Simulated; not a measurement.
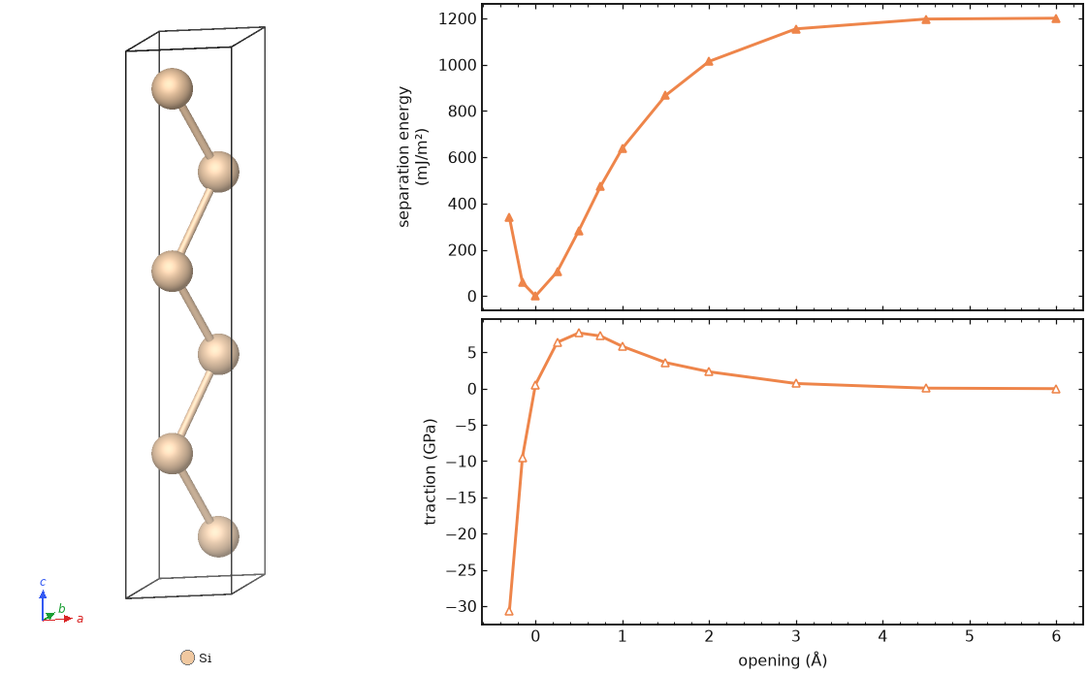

**Figure.** Separation energy and traction against opening for Si, space group P6_3/mmc (No. 194). The cell is drawn beside the plot.

The energy levels off at about 1200 mJ/m², the work of separating the two rigid halves, or 600 mJ/m² for each new face on average. The energy rises on both sides of the starting structure, which is therefore the lowest of these points. The separation energy is 340.2 mJ/m² at opening −0.30 Å and 1201.0 mJ/m² at 6.00 Å; the lowest computed point is at opening 0.00 Å (0.0 mJ/m²), and no other minimum shows. The traction goes from −30.65 GPa at opening −0.30 Å to 0.00 GPa at 6.00 Å, not monotonically, with a high of 7.69 GPa at 0.50 Å. The greatest sampled traction is 7.69 GPa.

Computed with an electronic-structure code: rigid opening of a crystal across a plane by lengthening cell vector c along the normal, one cut a cell, unrelaxed, by plane-wave density functional theory with PAW datasets, free energies less that of the undisturbed cell; scalar-relativistic. Level: r2SCAN, no spin polarisation.

wave cutoff 500 eV; k mesh 25×25×5; occupations Gaussian; smearing width 0.15 eV; k shift (0, 0, 0) (mesh steps); start relaxed; height of the cut 0 (fraction of cell vector c).

Starting cell:
```yaml
crystal:
  lattice:
    - [-2.63919, 0.00000, 0.00000]
    - [-1.31960, -2.28561, 0.00000]
    - [0.00000, 0.00000, 13.65947]
  atoms:
    - { symbol: Si, position: [0.33333, 0.33333, 0.91668] }
    - { symbol: Si, position: [0.33333, 0.33333, 0.25002] }
    - { symbol: Si, position: [0.33333, 0.33333, 0.58335] }
    - { symbol: Si, position: [0.66667, 0.66667, 0.08335] }
    - { symbol: Si, position: [0.66667, 0.66667, 0.41668] }
    - { symbol: Si, position: [0.66667, 0.66667, 0.75002] }
```

Time and hardware: 12 of the runs behind this (r2SCAN single point; inputs of 6 atoms) took 11 to 32 s of wall time each (median 22 s), on 2 threads of Intel Xeon 6975P-C (Granite Rapids). Launch command: `dft run input.yaml --threads 2 --pin off --max-ram 5120MiB --backend cpu --events-out ev --progress --plain --runs-dir out`. The hosts were shared, so the times are rough. The program was a development build.
